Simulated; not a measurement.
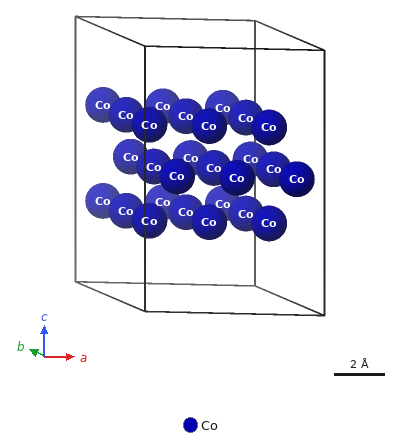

**Figure 1.** The input geometry (spheres-only view of the 3 × 3 repeat of the cell, with the vacuum cut short, seen slightly off an axis). An atom can appear more than once, as a periodic image.

**Geometry relaxation, with input and output: Co (part 1 of 3)**

Co (slab, 3 atoms in the cell), computed with DFT PBEsol, scalar-relativistic, plane waves, PAW, spin-polarised.

The structure derives from an entry of the Crystallography Open Database. The input holds or restrains some coordinates. It belongs to a series of runs on one base structure; here: clean slab, lower half held. Figures and captions count atoms from 1; the log counts them from 0 in places.

Input file:
```yaml
crystal:
  lattice:
    - [2.4564222521, 0.0, 0.0]
    - [-1.228211126, 2.1273240727, 0.0]
    - [0.0, 0.0, 20.9694135642]
  atoms:
    - { symbol: Co, position: [0.3333333333, 0.6666666667, 0.4053522991], spin: 1.8 }
    - { symbol: Co, position: [0.6666666667, 0.3333333333, 0.5], spin: 1.8 }
    - { symbol: Co, position: [0.3333333333, 0.6666666667, 0.5946477009], spin: 1.8 }
basis:
  ecutwfc: 420
kpoints:
  mp_grid: { grid: [12, 12, 1] }
hamiltonian:
  xc: pbesol
scf:
  occupations: { method: gaussian, width: 0.1 }
output:
  forces: true
  eigenvalues: true
  populations: true
  write_density: true
  write_potential: true
  elf: true
  volumetric_format: npy
magnetization:
  spin_polarized: true
relax:
  adjacent_minimum: "off"
  f_tol: 0.03
  max_steps: 70
  constraints: [{ sites: [0] }]
efield:
  axis: 3
  dipole_correction: true
  ramp_width: 0.04
```

Launch command:
```bash
dft run input.yaml --threads 1 --pin off --max-ram 2560MiB --backend cpu --events-out ev --progress --plain --runs-dir out
```

What the program printed:
```
Engine: dft, x86_64-unknown-linux-gnu
Pseudopotentials: kind: paw
Pseudopotential: Co, paw, valence charge 17, recommended cutoff 420 eV (normal), Co.paw
Functional definition: PBEsol
  exchange = pbesol_x
  correlation = pbesol_c
Crystal: 3 atoms, lattice volume = 109.578 Å³
Basis set: ecut = 420 eV, 2057 PW (Γ), exchange–correlation on 36×36×288 points (8 copies of the dense FFT grid, shifted against one another)
Bands: 34, of which v1, the nominal top of the filled ones, is band 26 counted from 1 (25 counted from 0)
Symmetry: 6 space group operations
k-points: 19 of 144 (time reversal used)
Non-local potential: Co, projectors of the file, l = 0: 3, l = 1: 2, l = 2: 3, l = 3: 1
PAW form: soft (Blöchl's): semilocal exchange-correlation on the pseudo side does not see the compensation charge
PAW frozen core: Co, regenerated for the run's functional, and the local potential with it (the file was generated under x = pbe(κ = 0.804, μ = 0.2195149727645171), c = pbe(β = 0.06672455060314922))
PAW one-centre angular grid: Co, 590 points (default); XC on 64 Gauss nodes
Initial density: superposition of atomic densities (neutral atoms: chi_scale 0, normalization atom)
Starting moments: Σ|m| = 5.4 μB on 3 of 3 sites
Initial wavefunctions: pseudopotential atomic-orbital guess
Functional: x = pbesol(κ = 0.804, μ = 0.12345679012345678), c = pbesol(β = 0.046)
SCF iter   1: F=—  HF=-15276.294923 eV  |F-HF|=—  |Δ(HF+E_count)|=         —  Δρ=5.04e-2 (↑1.49e-2 ↓5.04e-2)  dr2=4.77e0  dr2_m=4.08e-1  M=5.250 μB ∫|m|=5.422 μB  β_m=1.00  ethr=3.10e-3  p=0.000 e·Å  D=1.97e-13 V/Å  ΔV_dip=-0.00 eV  dr2_dipole=2.03e-7  V_vac-E_F(+/−)=7.55/7.55 eV  ⟨swp⟩=11.3  Hψ=7402  notcnv=0
Mixer restart at iter 1: flushing history
efield: sawtooth ramp at fractional position 0.9800 (placed from the atoms, in the widest stretch of the axis that holds none; the zero of the levels goes with the place), width 0.0400; the density the first Hamiltonian is built on has a dipole p = 0.000 e·Å; the dipole correction subtracts the counter field D = 1.97e-13 V/Å, which shifts the + side's vacuum level by -0.00 eV against the − side's; the planar-averaged density in the ramp window peaks in size at 1.2e-6 e/Å³
preconditioner: auto → LDOS  [metal: Δε(μ)=0.060 eV  Ē_g=7.307 eV  σ=0.100 eV  W_gap=0.32  n_scr=16 (ndim 8)  ℏωp=18.4 eV  f_vac=0.632  D(μ)=3.31/eV (n_scr^D=14)]
spin=Collinear: LDOS preconditioning applied to the charge; magnetization (m = ρ↑ − ρ↓) channel mixes plain (no charge-response kernel on spin).
SCF iter   2: F=—  HF=-15275.319485 eV  |F-HF|=—  |Δ(HF+E_count)|=   9.75e-1  Δρ=1.01e-2 (↑1.01e-2 ↓8.02e-3)  dr2=3.58e-1  dr2_m=4.44e-2  M=5.235 μB ∫|m|=5.597 μB  β_m=0.34  ethr=3.10e-3  p=0.000 e·Å  D=4.95e-5 V/Å  ΔV_dip=-0.00 eV  dr2_dipole=9.09e-8  V_vac-E_F(+/−)=6.54/6.54 eV  ⟨swp⟩=2.9  Hψ=2555  notcnv=0  defer=83
density mixer auto → msr1: a metal under ldos (density of states about μ 2.95 of a free-electron gas's, 16 screened modes)
SCF iter   3: F=—  HF=-15276.329777 eV  |F-HF|=—  |Δ(HF+E_count)|=    1.01e0  Δρ=4.71e-3 (↑4.71e-3 ↓4.37e-3)  dr2=7.57e-2  dr2_m=9.71e-3  M=5.244 μB ∫|m|=5.628 μB  β_m=0.47  ethr=7.01e-4  p=0.000 e·Å  D=2.51e-5 V/Å  ΔV_dip=-0.00 eV  dr2_dipole=2.78e-8  V_vac-E_F(+/−)=5.99/5.99 eV  ⟨swp⟩=2.8  Hψ=2230  notcnv=0  defer=84
SCF iter   4: F=—  HF=-15277.141019 eV  |F-HF|=—  |Δ(HF+E_count)|=         —  Δρ=3.09e-3 (↑2.87e-3 ↓3.09e-3)  dr2=2.21e-2  dr2_m=2.71e-3  M=5.228 μB ∫|m|=5.648 μB  β_m=0.47  ethr=1.48e-4  p=0.000 e·Å  D=3.58e-6 V/Å  ΔV_dip=-0.00 eV  dr2_dipole=5.56e-9  V_vac-E_F(+/−)=5.47/5.47 eV  ⟨swp⟩=3.2  Hψ=2773  notcnv=0  defer=85
SCF iter   5: F=—  HF=-15277.257623 eV  |F-HF|=—  |Δ(HF+E_count)|=   1.17e-1  Δρ=3.02e-3 (↑1.35e-3 ↓3.02e-3)  dr2=1.29e-2  dr2_m=1.95e-3  M=5.186 μB ∫|m|=5.609 μB  β_m=0.74  ethr=4.34e-5  p=0.000 e·Å  D=4.98e-6 V/Å  ΔV_dip=-0.00 eV  dr2_dipole=2.15e-9  V_vac-E_F(+/−)=5.34/5.34 eV  ⟨swp⟩=2.2  Hψ=2218  notcnv=0  defer=85
SCF iter   6: F=—  HF=-15277.293497 eV  |F-HF|=—  |Δ(HF+E_count)|=   3.59e-2  Δρ=1.15e-3 (↑5.78e-4 ↓1.15e-3)  dr2=1.77e-3  dr2_m=3.88e-4  M=5.147 μB ∫|m|=5.572 μB  β_m=0.87  ethr=2.52e-5  p=-0.000 e·Å  D=-8.59e-6 V/Å  ΔV_dip=0.00 eV  dr2_dipole=1.01e-8  V_vac-E_F(+/−)=5.20/5.20 eV  ⟨swp⟩=2.1  Hψ=2199  notcnv=0  defer=87
SCF iter   7: F=—  HF=-15277.295037 eV  |F-HF|=—  |Δ(HF+E_count)|=   1.54e-3  Δρ=5.79e-4 (↑3.53e-4 ↓5.79e-4)  dr2=9.29e-4  dr2_m=5.54e-5  M=5.132 μB ∫|m|=5.558 μB  β_m=0.89  ethr=3.48e-6  p=0.000 e·Å  D=2.08e-5 V/Å  ΔV_dip=-0.00 eV  dr2_dipole=1.08e-7  V_vac-E_F(+/−)=5.17/5.17 eV  ⟨swp⟩=2.2  Hψ=2272  notcnv=0  defer=88
SCF iter   8: F=—  HF=-15277.295292 eV  |F-HF|=—  |Δ(HF+E_count)|=   2.54e-4  Δρ=3.54e-4 (↑3.04e-4 ↓3.54e-4)  dr2=2.49e-4  dr2_m=3.83e-6  M=5.126 μB ∫|m|=5.555 μB  β_m=0.70  ethr=1.82e-6  p=-0.000 e·Å  D=-2.78e-5 V/Å  ΔV_dip=0.00 eV  dr2_dipole=2.29e-7  V_vac-E_F(+/−)=5.14/5.14 eV  ⟨swp⟩=2.9  Hψ=2636  notcnv=0  defer=88
SCF iter   9: F=—  HF=-15277.295243 eV  |F-HF|=—  |Δ(HF+E_count)|=   4.88e-5  Δρ=5.18e-5 (↑5.18e-5 ↓3.56e-5)  dr2=1.29e-6  dr2_m=1.48e-6  M=5.125 μB ∫|m|=5.554 μB  β_m=0.72  ethr=4.88e-7  p=0.000 e·Å  D=5.39e-6 V/Å  ΔV_dip=-0.00 eV  dr2_dipole=3.92e-8  V_vac-E_F(+/−)=5.14/5.14 eV  ⟨swp⟩=2.1  Hψ=1785  notcnv=0  defer=88
SCF iter  10: F=-15277.295244 eV  HF=-15277.295245 eV  |F-HF|=8.13e-7  |Δ(HF+E_count)|=   2.20e-6  Δρ=1.39e-5 (↑1.12e-5 ↓1.39e-5)  dr2=9.39e-7  dr2_m=4.20e-8  M=5.125 μB ∫|m|=5.554 μB  ethr=2.52e-9  p=-0.000 e·Å  D=-1.01e-5 V/Å  ΔV_dip=0.00 eV  dr2_dipole=1.13e-7  V_vac-E_F(+/−)=5.13/5.13 eV  ⟨swp⟩=17.9  Hψ=12778  notcnv=0
SCF 1 converged in 10 iterations: F = -15277.295244 eV  dr2 = 9.39e-7
  greatest PAW one-centre occupation: 1.002 electrons in one spin orbital (limit 2), on the Co atom at site 0 (counted from 0), in its partial waves of l = 1
relax step   1: F+E_penalty+E_count = -15277.29524414 eV  Δ(F+E_penalty+E_count) = +0.000e0 eV  max|allowed force component| = 2.000e-1 eV/Å  Δτ_max = 0.0000 Å  (10 SCF iters, dr2 threshold 2.25e-5 eV, accepted)
Initial density: handed on by an earlier stage of this run
Starting moments: Σ|m| = 5.4 μB on 3 of 3 sites; this step starts from the density that it was given
Initial wavefunctions: those handed on with the density
iter 1 solved again at ethr=1.55e-5 eV; its pass at ethr=3.10e-3 eV (dr2=7.93e-3 eV) is discarded
SCF iter   1: F=—  HF=-15277.298947 eV  |F-HF|=—  |Δ(HF+E_count)|=         —  Δρ=1.93e-3 (↑1.41e-3 ↓1.93e-3)  dr2=6.30e-3  dr2_m=2.41e-3  M=5.121 μB ∫|m|=5.547 μB  β_m=1.00  ethr=1.55e-5  p=-0.000 e·Å  D=-1.00e-5 V/Å  ΔV_dip=0.00 eV  dr2_dipole=1.31e-3  V_vac-E_F(+/−)=5.12/5.12 eV  ⟨swp⟩=2.4  Hψ=4320  notcnv=0  defer=91
efield: sawtooth ramp at fractional position 0.9800 (handed on by an earlier solve), width 0.0400; the density the first Hamiltonian is built on has a dipole p = -0.000 e·Å; the dipole correction subtracts the counter field D = -1.00e-5 V/Å, which shifts the + side's vacuum level by +0.00 eV against the − side's; the planar-averaged density in the ramp window peaks in size at 1.4e-6 e/Å³
preconditioner: auto → LDOS  [metal: Δε(μ)=0.023 eV  Ē_g=6.973 eV  σ=0.100 eV  W_gap=0.13  n_scr=10 (ndim 8)  ℏωp=18.4 eV  f_vac=0.646  D(μ)=3.26/eV (n_scr^D=14)]
spin=Collinear: LDOS preconditioning applied to the charge; magnetization (m = ρ↑ − ρ↓) channel mixes plain (no charge-response kernel on spin).
SCF iter   2: F=—  HF=-15277.298915 eV  |F-HF|=—  |Δ(HF+E_count)|=   3.21e-5  Δρ=4.35e-4 (↑4.35e-4 ↓3.32e-4)  dr2=5.72e-4  dr2_m=2.38e-5  M=5.120 μB ∫|m|=5.545 μB  β_m=0.31  ethr=1.23e-5  p=0.001 e·Å  D=1.25e-3 V/Å  ΔV_dip=-0.03 eV  dr2_dipole=7.80e-5  V_vac-E_F(+/−)=5.10/5.12 eV  ⟨swp⟩=1.5  Hψ=1370  notcnv=0  defer=91
density mixer auto → msr1: a metal under ldos (density of states about μ 2.79 of a free-electron gas's, 16 screened modes)
SCF iter   3: F=—  HF=-15277.298978 eV  |F-HF|=—  |Δ(HF+E_count)|=   6.32e-5  Δρ=3.78e-4 (↑3.78e-4 ↓2.03e-4)  dr2=1.17e-4  dr2_m=4.59e-5  M=5.118 μB ∫|m|=5.544 μB  β_m=0.53  ethr=1.12e-6  p=0.001 e·Å  D=1.24e-3 V/Å  ΔV_dip=-0.03 eV  dr2_dipole=4.73e-6  V_vac-E_F(+/−)=5.10/5.12 eV  ⟨swp⟩=2.0  Hψ=1728  notcnv=0  defer=91
SCF iter   4: F=—  HF=-15277.299134 eV  |F-HF|=—  |Δ(HF+E_count)|=   1.56e-4  Δρ=2.26e-4 (↑2.26e-4 ↓1.13e-4)  dr2=4.46e-5  dr2_m=2.05e-5  M=5.114 μB ∫|m|=5.540 μB  β_m=0.51  ethr=2.29e-7  p=0.000 e·Å  D=6.37e-4 V/Å  ΔV_dip=-0.01 eV  dr2_dipole=6.00e-6  V_vac-E_F(+/−)=5.11/5.13 eV  ⟨swp⟩=2.2  Hψ=2249  notcnv=0  defer=91
SCF iter   5: F=—  HF=-15277.299145 eV  |F-HF|=—  |Δ(HF+E_count)|=   1.13e-5  Δρ=1.26e-4 (↑9.28e-5 ↓1.26e-4)  dr2=6.56e-6  dr2_m=1.06e-5  M=5.114 μB ∫|m|=5.539 μB  β_m=0.76  ethr=8.75e-8  p=0.000 e·Å  D=3.95e-4 V/Å  ΔV_dip=-0.01 eV  dr2_dipole=1.42e-6  V_vac-E_F(+/−)=5.12/5.13 eV  ⟨swp⟩=2.4  Hψ=1901  notcnv=0  defer=91
SCF iter   6: F=—  HF=-15277.299176 eV  |F-HF|=—  |Δ(HF+E_count)|=   3.00e-5  Δρ=1.29e-4 (↑1.29e-4 ↓4.34e-5)  dr2=1.10e-5  dr2_m=6.32e-6  M=5.112 μB ∫|m|=5.537 μB  β_m=0.87  ethr=1.29e-8  p=0.000 e·Å  D=2.10e-4 V/Å  ΔV_dip=-0.00 eV  dr2_dipole=2.26e-6  V_vac-E_F(+/−)=5.12/5.13 eV  ⟨swp⟩=2.8  Hψ=2627  notcnv=0  defer=91
SCF iter   7: F=—  HF=-15277.299180 eV  |F-HF|=—  |Δ(HF+E_count)|=   4.73e-6  Δρ=6.89e-5 (↑6.89e-5 ↓3.69e-5)  dr2=1.72e-5  dr2_m=3.55e-7  M=5.110 μB ∫|m|=5.535 μB  β_m=0.75  ethr=1.29e-8  p=-0.000 e·Å  D=-1.96e-4 V/Å  ΔV_dip=0.00 eV  dr2_dipole=5.36e-6  V_vac-E_F(+/−)=5.13/5.13 eV  ⟨swp⟩=2.4  Hψ=2338  notcnv=0  defer=91
SCF iter   8: F=—  HF=-15277.299179 eV  |F-HF|=—  |Δ(HF+E_count)|=   1.56e-6  Δρ=4.18e-5 (↑4.18e-5 ↓1.67e-5)  dr2=2.00e-6  dr2_m=2.08e-7  M=5.110 μB ∫|m|=5.535 μB  β_m=0.59  ethr=1.29e-8  p=-0.000 e·Å  D=-7.73e-6 V/Å  ΔV_dip=0.00 eV  dr2_dipole=9.92e-8  V_vac-E_F(+/−)=5.13/5.13 eV  ⟨swp⟩=2.8  Hψ=2529  notcnv=0  defer=91
SCF iter   9: F=—  HF=-15277.299178 eV  |F-HF|=—  |Δ(HF+E_count)|=   2.74e-7  Δρ=1.26e-5 (↑1.26e-5 ↓3.18e-6)  dr2=1.22e-7  dr2_m=3.48e-8  M=5.110 μB ∫|m|=5.535 μB  β_m=0.56  ethr=3.91e-9  p=-0.000 e·Å  D=-1.22e-5 V/Å  ΔV_dip=0.00 eV  dr2_dipole=2.90e-9  V_vac-E_F(+/−)=5.13/5.13 eV  ⟨swp⟩=2.2  Hψ=1917  notcnv=0  defer=91
iter 10 did not close the SCF: its close was put off until two iterations running show no level that it waits for move by more than its bar (scf_convergence_deferred on its scf_iter line)
SCF iter  10: F=-15277.299177 eV  HF=-15277.299179 eV  |F-HF|=1.79e-6  |Δ(HF+E_count)|=   1.95e-7  Δρ=3.60e-5 (↑3.67e-6 ↓3.60e-5)  dr2=2.04e-6  dr2_m=2.80e-7  M=5.110 μB ∫|m|=5.535 μB  β_m=0.63  ethr=2.39e-10  p=-0.000 e·Å  D=-1.01e-5 V/Å  ΔV_dip=0.00 eV  dr2_dipole=1.08e-10  V_vac-E_F(+/−)=5.13/5.13 eV  ⟨swp⟩=16.0  Hψ=11200  notcnv=0
iter 11 did not close the SCF: its close was put off until two iterations running show no level that it waits for move by more than its bar (scf_convergence_deferred on its scf_iter line)
SCF iter  11: F=-15277.299178 eV  HF=-15277.299179 eV  |F-HF|=9.52e-7  |Δ(HF+E_count)|=   1.29e-8  Δρ=2.58e-5 (↑2.82e-6 ↓2.58e-5)  dr2=1.06e-6  dr2_m=1.47e-7  M=5.110 μB ∫|m|=5.535 μB  β_m=0.81  ethr=2.39e-10  p=-0.000 e·Å  D=-8.98e-6 V/Å  ΔV_dip=0.00 eV  dr2_dipole=1.23e-8  V_vac-E_F(+/−)=5.13/5.13 eV  ⟨swp⟩=10.5  Hψ=8775  notcnv=0
SCF iter  12: F=-15277.299178 eV  HF=-15277.299179 eV  |F-HF|=1.83e-7  |Δ(HF+E_count)|=   2.84e-8  Δρ=7.74e-6 (↑4.00e-6 ↓7.74e-6)  dr2=1.91e-7  dr2_m=4.43e-9  M=5.110 μB ∫|m|=5.535 μB  ethr=2.39e-10  p=-0.000 e·Å  D=-2.55e-6 V/Å  ΔV_dip=0.00 eV  dr2_dipole=1.59e-8  V_vac-E_F(+/−)=5.13/5.13 eV  ⟨swp⟩=10.7  Hψ=9109  notcnv=0
SCF 2 converged in 12 iterations: F = -15277.299178 eV  dr2 = 1.91e-7
  greatest PAW one-centre occupation: 1.002 electrons in one spin orbital (limit 2), on the Co atom at site 2 (counted from 0), in its partial waves of l = 1
relax step   2: F+E_penalty+E_count = -15277.29917839 eV  Δ(F+E_penalty+E_count) = -3.934e-3 eV  max|allowed force component| = 1.206e-1 eV/Å  Δτ_max = 0.0245 Å  (12 SCF iters, dr2 threshold 2.50e-6 eV, accepted)
```

Timing: a run of the PBEsol relaxation behind this (3 atoms in its input) took 34 s of wall time on one thread of Intel Xeon 6975P-C (Granite Rapids), with a peak memory of 0.47 GiB. The host was shared, so the time is rough. The program was a development build.
